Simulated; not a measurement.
# Band-structure calculation, with input and output: TiO2

System: TiO2 (P4₂/mnm, 6 atoms in the cell).
Method: DFT, PBE, all-electron LAPW, scalar-relativistic, no spin polarisation.

The structure derives from an entry of the Crystallography Open Database. It belongs to a series of runs on one base structure; here: zz strain of -1 %. Figures and captions count atoms from 1; the log counts them from 0 in places.

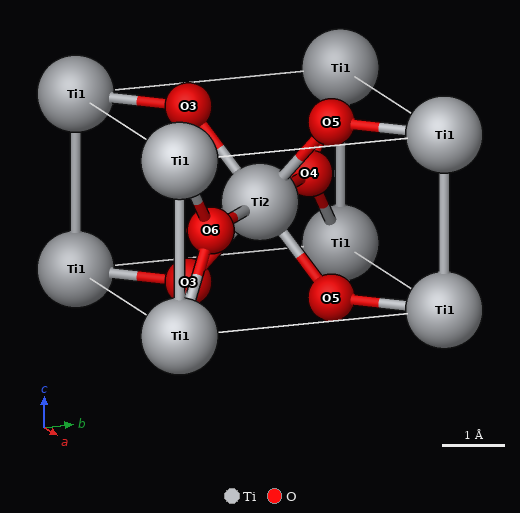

Fig. 1: The structure as given in the input (ball-and-stick view of the cell of the calculation, seen slightly off an axis; atoms are numbered from 1 in the order of the input).

Summary

| quantity | value |
| --- | --- |
| outcome | converged |
| space group (tolerance 0.01 Å) | P4₂/mnm (136) |
| electrons in bands (core shells apart) | 72 |
| free energy | −54668.3508 eV |
| Fermi energy | 10.459 eV |
| gap on the k-point mesh | 1.97 eV |
| pressure | 8.46 GPa |
| largest force (length of the vector) | 0.303 eV/Å |
| hardware | 2 threads of Arm Neoverse V1, 24 GiB of memory available, shared host |
| wall time | 73 s (CPU time 2.4 min) |
| peak memory | 0.83 GiB |

Remarks

The cell is under a pressure of 8.5 GPa at this level, so it is not at its equilibrium volume.

Input
```yaml
crystal:
  lattice:
    - [4.594, 0.0, 0.0]
    - [0.0, 4.594, 0.0]
    - [0.0, 0.0, 2.92941]
  atoms:
    - { symbol: Ti, position: [0.0, 0.0, 0.0] }
    - { symbol: Ti, position: [0.5, 0.5, 0.5] }
    - { symbol: O, position: [0.306, 0.306, 0.0] }
    - { symbol: O, position: [0.194, 0.806, 0.5] }
    - { symbol: O, position: [0.694, 0.694, 0.0] }
    - { symbol: O, position: [0.806, 0.194, 0.5] }
kpoints:
  mp_grid: { grid: [7, 7, 10] }
  band_path:
    path:
      - [0.0, 0.0, 0.0]
      - [0.0, 0.5, 0.0]
      - [0.5, 0.5, 0.0]
      - [0.0, 0.0, 0.0]
      - [0.0, 0.0, 0.5]
      - [0.0, 0.5, 0.5]
      - [0.5, 0.5, 0.5]
      - [0.0, 0.0, 0.5]
      - [0.0, 0.5, 0.0]
    npoints: 5
scf:
  occupations: { method: fermi_dirac, width: 0.05 }
hamiltonian:
  xc: pbe
  pseudopotentials: { kind: all_electron, lapw: { basis_error: 0.0005 } }
output:
  forces: true
  stress: true
  eigenvalues: true
```

Launch command:
```bash
dft run input.yaml --threads 2 --pin off --max-ram 6144MiB --backend cpu --events-out ev --progress --plain --runs-dir out
```

The program's output
```
LAPW: plane waves up to 10.859 Å⁻¹, error target 5.0e-4 eV per atom; small_component_spin mean_spin; O in spheres of 0.901 Å, 8 of its electrons in bands, Dirac shells []; Ti in spheres of 1.032 Å, 20 of its electrons in bands, Dirac shells [] (how accurate: hamiltonian.pseudopotentials.lapw.basis_error, Limitations)
Engine: dft, aarch64-unknown-linux-gnu
Pseudopotentials: kind: all_electron
Pseudopotential: Ti, LAPW, valence charge 20, lapw/all_electron/scalar/gaussian/Ti, Koelling and Harmon's equation, gaussian nucleus
Pseudopotential: O, LAPW, valence charge 8, lapw/all_electron/scalar/gaussian/O, Koelling and Harmon's equation, gaussian nucleus
Functional definition: PBE
  parameter kappa = 0.804
  parameter beta = 0.06672455060314922
  exchange = pbe_x(kappa = kappa, mu = beta*pi^2/3)
  correlation = pbe_c(beta = beta)
Crystal: 6 atoms, lattice volume = 61.825 Å³
Basis set: ecut = 449.2903941938302 eV, 1323 PW (Γ), exchange–correlation at level 2
Bands: 44, of which v1, the nominal top of the filled ones, is band 36 counted from 1 (35 counted from 0)
Symmetry: 16 space group operations
Space group: P42/mnm (ITA 136), of the structure as read, at distance tolerance 4.0e-5 Å
k-points: 60 of 490
Non-local potential: Ti, projectors of the file, none
Non-local potential: O, projectors of the file, none
Initial density: superposition of atomic densities (chi_scale 0.1, normalization cell, long waves kept (reshape's long-wave potential 0.00 eV rms))
Initial wavefunctions: plane waves of lowest kinetic energy (no species holds an atomic orbital)
Functional: x = pbe(κ = 0.804, μ = 0.2195149727645171), c = pbe(β = 0.06672455060314922)
iter 1 solved again at ethr=2.74e-2 eV; its pass at ethr=1.00e-1 eV (dr2=1.97e1 eV) is discarded
SCF iter   1: F=—  HF=-54677.842457 eV  |F-HF|=—  |Δ(HF+E_count)|=         —  Δρ=1.75e-1  dr2=1.97e1  ethr=2.74e-2  ⟨swp⟩=2.0  Hψ=16985  notcnv=0
preconditioner: auto → Resta (q_TF=auto, 2.798 Å⁻¹)  ε∞=3.5  [insulator: Δε(μ)=6.136 eV  Ē_g=19.758 eV  σ=0.050 eV  W_gap=1.00  n_scr=22 (ndim 8)  ℏωp=31.3 eV  f_vac=0.000  D(μ)=0.00/eV (n_scr^D=0)  ε∞_Penn≈3.5]
SCF iter   2: F=—  HF=-54671.920443 eV  |F-HF|=—  |Δ(HF+E_count)|=    5.92e0  Δρ=1.21e-1  dr2=1.07e1  ethr=2.74e-2  ⟨swp⟩=3.0  Hψ=8424  notcnv=0
preconditioner: auto → Kerker (q_TF=auto, 2.798 Å⁻¹)  [metal: Δε(μ)=0.095 eV  Ē_g=8.688 eV  σ=0.050 eV  W_gap=0.43  n_scr=22 (ndim 8)  ℏωp=26.7 eV  f_vac=0.013 (ignored in choosing the arm: the first look at the density read no void)  D(μ)=0.74/eV (n_scr^D=4)]
SCF iter   3: F=—  HF=-54669.012656 eV  |F-HF|=—  |Δ(HF+E_count)|=    2.91e0  Δρ=6.67e-2  dr2=3.00e0  ethr=1.48e-2  ⟨swp⟩=2.9  Hψ=8029  notcnv=0
SCF iter   4: F=—  HF=-54668.317123 eV  |F-HF|=—  |Δ(HF+E_count)|=   6.96e-1  Δρ=2.34e-2  dr2=3.56e-1  ethr=4.16e-3  ⟨swp⟩=2.0  Hψ=8581  notcnv=0
SCF iter   5: F=—  HF=-54668.450137 eV  |F-HF|=—  |Δ(HF+E_count)|=         —  Δρ=1.90e-2  dr2=2.79e-1  ethr=4.95e-4  ⟨swp⟩=2.0  Hψ=8582  notcnv=0
the basis was enlarged: its passes take 607.8 KiB over the memory plan, 2 of 2 planned eigensolver slots
SCF iter   6: F=—  HF=-54668.358252 eV  |F-HF|=—  |Δ(HF+E_count)|=   9.19e-2  Δρ=6.04e-3  dr2=3.15e-2  ethr=3.87e-4  ⟨swp⟩=2.0  Hψ=8399  notcnv=0
SCF iter   7: F=—  HF=-54668.351603 eV  |F-HF|=—  |Δ(HF+E_count)|=   6.65e-3  Δρ=2.28e-3  dr2=5.33e-3  ethr=4.37e-5  ⟨swp⟩=2.0  Hψ=8105  notcnv=0
SCF iter   8: F=—  HF=-54668.351134 eV  |F-HF|=—  |Δ(HF+E_count)|=   4.69e-4  Δρ=1.25e-3  dr2=1.46e-3  ethr=7.41e-6  ⟨swp⟩=2.0  Hψ=8118  notcnv=0
SCF iter   9: F=—  HF=-54668.350846 eV  |F-HF|=—  |Δ(HF+E_count)|=   2.88e-4  Δρ=5.16e-4  dr2=2.22e-4  ethr=2.03e-6  ⟨swp⟩=2.0  Hψ=8158  notcnv=0
iter 10 solved again at ethr=4.04e-9 eV; its pass at ethr=3.08e-7 eV (dr2=2.91e-6 eV) is discarded
SCF iter  10: F=—  HF=-54668.350774 eV  |F-HF|=—  |Δ(HF+E_count)|=   7.17e-5  Δρ=6.18e-5  dr2=2.89e-6  ethr=4.04e-9  ⟨swp⟩=2.0  Hψ=13502  notcnv=0
SCF iter  11: F=—  HF=-54668.350763 eV  |F-HF|=—  |Δ(HF+E_count)|=   1.13e-5  Δρ=2.10e-5  dr2=3.05e-7  ethr=4.02e-9  ⟨swp⟩=2.0  Hψ=8100  notcnv=0
SCF iter  12: F=-54668.350763 eV  HF=-54668.350763 eV  |F-HF|=4.82e-9  |Δ(HF+E_count)|=   7.65e-8  Δρ=3.45e-6  dr2=7.72e-9  ethr=4.23e-10  ⟨swp⟩=2.0  Hψ=8100  notcnv=0
SCF 1 converged in 12 iterations: F = -54668.350763 eV  dr2 = 7.72e-9
```

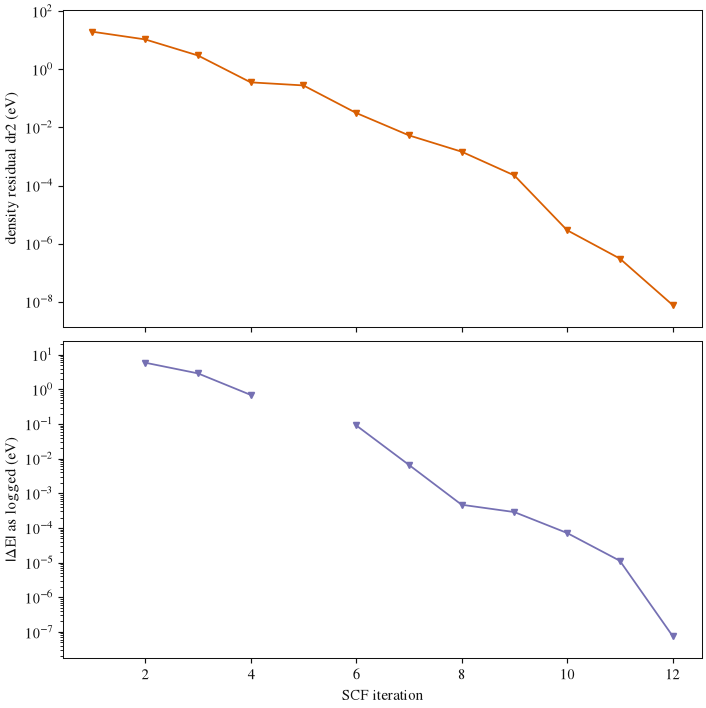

Fig. 2: Convergence of the self-consistent field: density residual dr2 and size of the energy change against the SCF iteration. The residual falls at every step.

```
NSCF: frozen V_eff on 41 k-points
SCF converged after 12 iterations
Free energy (F): -54668.350763 eV
Harris-Foulkes:  -54668.350763 eV  (|F-HF|=4.82e-9)
Internal energy: -54668.350763 eV  (E = F + TS)
E sigma→0 (E₀):  -54668.350763 eV
Fermi energy:    10.458798 eV
--- Per-component energies (eV) ---
  E_band       = -11568.405778
  E_kinetic    = 55113.276792
  E_xc         = -3227.829203
  E_electrostatic = -106553.798352  (all electrons and nuclei)
  E_smearing   = -0.000000  (= −TS)
  E_closure    = 0.000000  (closes the sum)
  E_atoms      = -54616.856114  (free atoms, spherical and without spin; not in F)
  Σ components = -54668.350763   (vs F -54668.350763, Δ=0.00e0)
  Basis errors (estimates in eV, not in F): energy 2.5e-4 per atom: plane waves 2.3e-4 (1.3e-4 summed), levels above the bands 2.3e-47, relativity 5.8e-8, radial functions 2.0e-5, core shells 1.5e-12; eigenvalues (radial functions only) 1.2e-6; not estimated: angular momenta, meshes, grids; target (lapw.basis_error) 5.0e-4; muffin-tin radii O 0.901 Å, Ti 1.032 Å
--- Forces (eV/Å), atoms counted from 1 ---
  atom   1  Ti    -0.00000000    -0.00000000     0.00000000
  atom   2  Ti    -0.00000000     0.00000000     0.00000000
  atom   3  O     -0.21430799    -0.21430799     0.00000000
  atom   4  O      0.21430799    -0.21430799     0.00000000
  atom   5  O      0.21430799     0.21430799     0.00000000
  atom   6  O     -0.21430799     0.21430799     0.00000000
  max |Σ_I F_I| component: 0.00e0 eV/Å
--- Stress (GPa, compression-positive) ---
        7.573538       0.000000       0.000000
        0.000000       7.573538       0.000000
        0.000000       0.000000      10.240734
  P = ⅓ Tr σ = 8.4626 GPa (84.626 kbar)
--- Band table (eV; the first three rows and the last of 60) ---
  k-point 0: bands = ["-521.9589", "-521.9589", "-494.8528", "-494.8528", "-494.8528", "-494.8528", "-429.1855", "-429.1855", "-429.1843", "-429.1843", "-429.1806", "-429.1806", "-47.2587", "-47.2409", "-23.5970", "-23.5970", "-23.4209", "-23.4209", "-23.3697", "-23.3354", "-8.7139", "-7.5466", "-6.7606", "-6.7606", "3.7267", "4.1317", "4.5737", "5.6682", "5.6682", "6.9489", "6.9489", "7.6176", "8.8601", "9.0840", "9.0840", "9.4932", "11.4682", "11.7976", "12.0601", "12.1283", "12.1283", "13.9936", "14.2151", "16.3620"]
  k-point 1: bands = ["-521.9589", "-521.9589", "-494.8528", "-494.8528", "-494.8528", "-494.8528", "-429.1855", "-429.1855", "-429.1843", "-429.1843", "-429.1806", "-429.1806", "-47.2539", "-47.2370", "-23.5846", "-23.5846", "-23.4186", "-23.4186", "-23.4182", "-23.3863", "-8.6026", "-7.4794", "-6.8157", "-6.8157", "3.8793", "4.2499", "4.6916", "5.5422", "5.5422", "7.1700", "7.1700", "7.2968", "8.4244", "8.8821", "8.8821", "9.4569", "11.7325", "11.8993", "11.9787", "12.2586", "12.2586", "14.1300", "14.1526", "16.1990"]
  k-point 2: bands = ["-521.9589", "-521.9589", "-494.8528", "-494.8528", "-494.8528", "-494.8528", "-429.1855", "-429.1855", "-429.1843", "-429.1843", "-429.1806", "-429.1806", "-47.2412", "-47.2267", "-23.5511", "-23.5511", "-23.5432", "-23.5176", "-23.4131", "-23.4131", "-8.2992", "-7.3129", "-6.9593", "-6.9593", "4.2956", "4.5629", "5.0394", "5.3929", "5.3929", "6.5821", "7.5248", "7.5662", "7.5662", "8.3690", "8.3690", "9.2749", "11.8369", "12.0914", "12.2283", "12.5759", "12.5759", "13.8825", "14.5183", "15.9157"]
  k-point 59: bands = ["-521.9589", "-521.9589", "-494.8528", "-494.8528", "-494.8528", "-494.8528", "-429.1855", "-429.1855", "-429.1843", "-429.1843", "-429.1806", "-429.1806", "-47.2037", "-47.2037", "-23.8543", "-23.8527", "-23.4395", "-23.4373", "-23.4252", "-23.4250", "-7.4787", "-7.4173", "-7.0691", "-7.0043", "4.6194", "4.8181", "4.9989", "5.1604", "5.9245", "6.0729", "6.7700", "6.8089", "8.1998", "8.2393", "8.7528", "8.8212", "11.9651", "12.1820", "12.8282", "12.8870", "12.8929", "13.0522", "15.1648", "15.5182"]
```

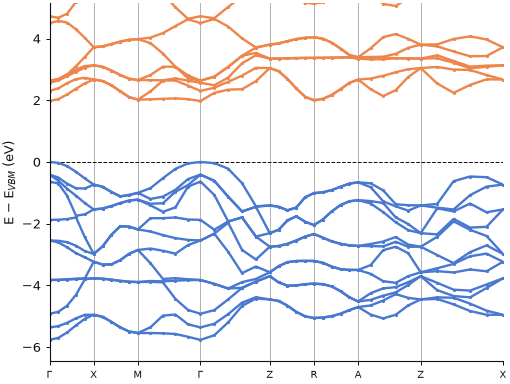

Fig. 3: Band structure along Γ–X–M–Γ–Z–R–A–Z–X, with energies from the valence-band top. There is a gap of 1.97 eV on this path, direct, at Γ.

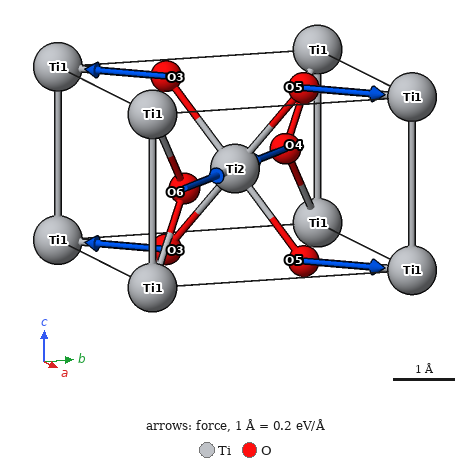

Fig. 4: Forces on the atoms as blue arrows (ball-and-stick view of the cell of the calculation, seen slightly off an axis; atoms are numbered from 1 in the order of the input). The largest act on all 4 O atoms (0.30 eV/Å). The geometry is not a stationary point of this energy.
